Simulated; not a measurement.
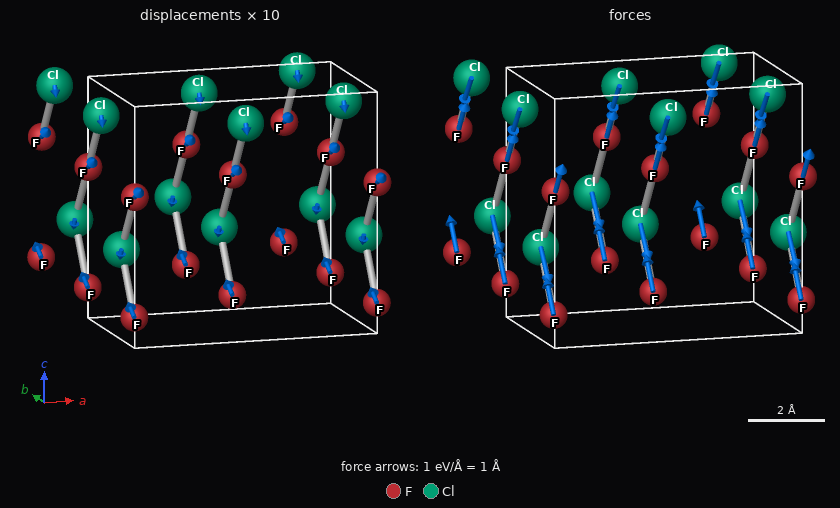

Left: a symmetric starting cell of ClF (made from another compound by putting F in place of Br), with blue arrows for the displacements applied to it (without the part that the change of the cell carries along). Right: the displaced structure with the computed forces. Besides, the cell is strained by +3.9 % along b, +3.2 % along c, +2.1 % along a (volume +9.5 %). Style: ball-and-stick. Shown: the conventional cell (2 times the calculation's cell), repeated 1 × 2 × 1 with one cell outlined, slightly off an axis. Lengths and directions refer to the drawn axes.

Method: DFT PBE, scalar-relativistic, plane waves, PAW. Settings: plane-wave cutoff 420 eV; k-point mesh 8 × 8 × 4; occupations gaussian; smearing width 0.02 eV; no spin polarisation.

Where do the forces point?

Atoms are displaced by up to 0.06 Å (root mean square over those that move 0.05 Å) relative to the cell. No relaxation follows. The starting cell wasn't computed here and needn't be at equilibrium, so the pressure needn't be due to the change alone. The pressure is −2.6 GPa (not all of it need come from the change, since the unchanged cell can be under pressure at this level too). The principal stresses (compression positive) are 0.3 GPa along a, −2.7 GPa along b, −5.4 GPa along c. The largest forces, 1.2 eV/Å, act on 2 Cl atoms of the calculation's cell. The forces point along the displacements, not back (cosine 0.69). Some distances before and after: Cl–F 2.037 → 2.199 Å, Cl–F 1.975 → 1.968 Å. The space group stays Cmc2_1 (No. 36).

The PBE single point behind this (4 atoms in its input) took 18 s on one thread (processor not recorded). The program was a development build.
